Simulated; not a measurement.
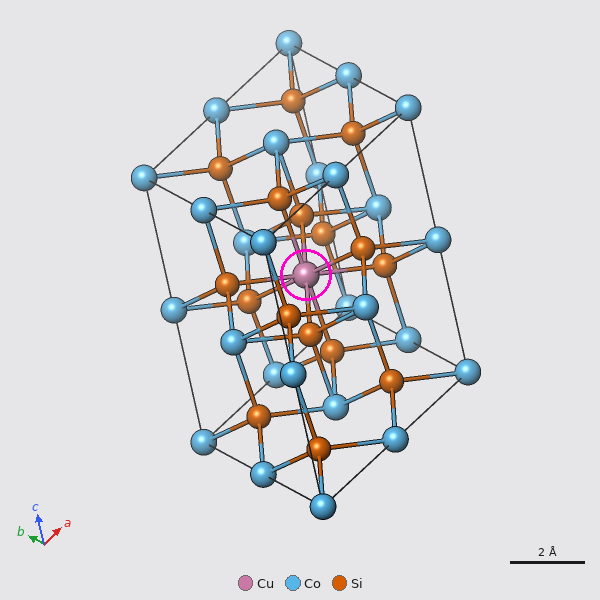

Crystal structure, ball-and-stick style, seen slightly off an axis. One supercell is framed, with atoms on its boundary repeated. The host is CoSi2, in a cell of 24 sites, and the cell is neutral. A ring marks the defect's site.

### Describe the defect.

Copper on a cobalt site (a substitutional impurity). It is bonded to eight Si in a cubic arrangement at about 2.4 Å.

The atoms were relaxed in the host's cell with the program, DFT PBEsol, scalar-relativistic, plane waves, PAW.

Timing: the PBEsol relaxation behind this took 24 s of wall time on 4 threads of Intel Xeon Platinum 8259CL (Skylake/Cascade Lake). Shared machine; development build.
